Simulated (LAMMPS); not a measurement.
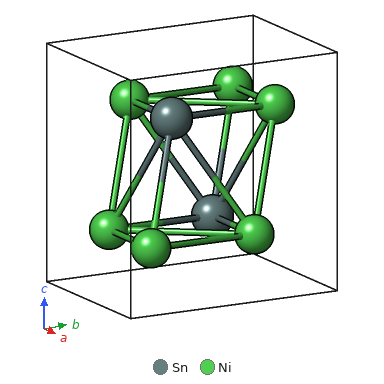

System: Ni₃Sn, space group P6_3/mmc (No. 194). The picture shows the conventional cell.

Starting cell:
```
CELL_PARAMETERS angstrom
5.27500 0.00000 0.00000
-2.63750 4.56828 0.00000
0.00000 0.00000 4.23400
ATOMIC_POSITIONS crystal
Sn 0.66667 0.33333 0.75000
Sn 0.33333 0.66667 0.25000
Ni 0.66600 0.83300 0.75000
Ni 0.83300 0.16700 0.25000
Ni 0.16700 0.33400 0.75000
Ni 0.33400 0.16700 0.25000
Ni 0.16700 0.83300 0.75000
Ni 0.83300 0.66600 0.25000
```

How it was computed, with LAMMPS 22 Jul 2025 update 4: interatomic potential or force field; energies at scaled volumes of the given cell, shape and fractions fixed unless a setting frees them, counted from the fit's minimum, third-order Birch-Murnaghan fit.

```csv
setting,value
method,MEAM
potentials,library.meam
```

Describe the result: the energy and pressure against volume. The volume takes the values 11.99, 12.24, 12.50, 12.75, 13.01, 13.26, 13.52 Å³/atom.

A third-order Birch–Murnaghan fit gives V0 = 12.21 Å³/atom, B0 = 177 GPa and B′ = 5.1. The energy is 2.34 meV/atom at volume 11.99 Å³/atom and 62.68 meV/atom at 13.52 Å³/atom; the lowest computed point is at volume 12.24 Å³/atom (0.05 meV/atom), and no other minimum shows. The pressure falls from 3.41 GPa at volume 11.99 Å³/atom to −13.85 GPa at 13.52 Å³/atom, and changes sign near 12.21 Å³/atom.

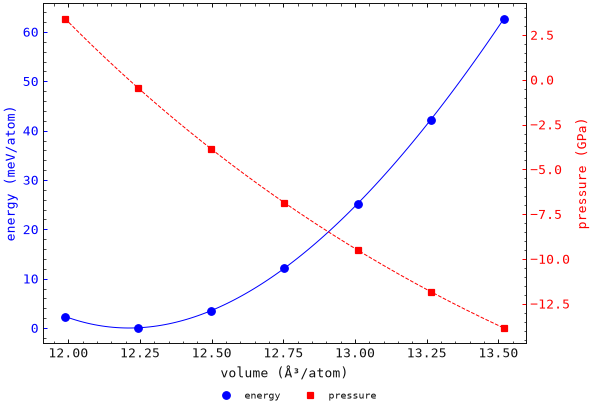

Keep in mind: cross terms by mixing rule; shape and atomic fractions are frozen while scaling, which makes layered, chain and framework solids too stiff.

The LAMMPS run behind this took 0.09 s of wall time on one thread of Arm Neoverse V1. The command was `lmp -in in.lammps -log none -nocite`. The host was shared with other jobs.
